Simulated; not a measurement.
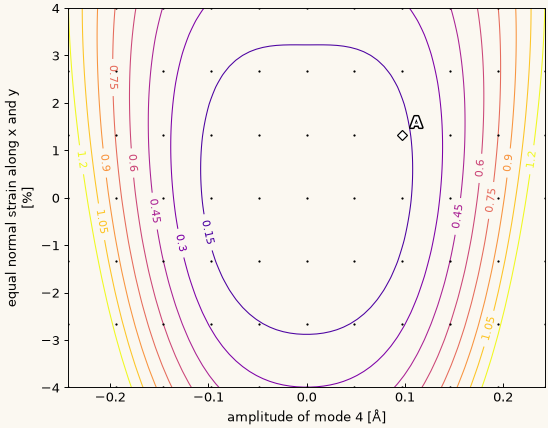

Re (P6_3/mmc, No. 194; 2 atoms in the cell). The energy is mapped over a normal mode and a strain (zone-centre modes of the 2-atom cell of this scan) (x along [1 0 0], y along [1 2 0], z along [0 0 1] of the conventional cell). The first coordinate is: amplitude of mode 4 (86 cm⁻¹), largest displacement in the unstrained cell; the second: equal normal strain along x and y. Nothing is relaxed (the pattern is fixed in fractional coordinates). The grid has 11 × 7 points; 42 points were computed and 35 follow by symmetry. Points are written as (first, second). Energies: eV per cell, counted from the lowest grid point. Level of theory: DFT PBE, scalar-relativistic, plane waves, PAW. Settings: cutoff 420 eV, k-mesh 18×18×10 in the order of the run's cell vectors, gaussian smearing 0.15 eV, no spin polarisation.

The picture shows contour lines labelled in eV (none above 1.2), dots at the grid points, the point A. Between grid points the surface is interpolated.

### Is A at rest? If not, where is it pushed?

A, at (0.097 Å, 1.33 %), is not a stationary point. The computed force is 3 eV for each Å towards smaller values of the first coordinate and 0.026 eV for each 1 % towards smaller values of the second coordinate.

Cost: the run behind this (2 atoms in its input) needed 5.7 min of wall time on one thread of Arm Neoverse V1. Launch command: `dft run input.yaml --threads 1 --pin off --max-ram 2048MiB --backend cpu --events-out ev --progress --plain --runs-dir out`. The host was shared, so the time is rough. The program was a development build.
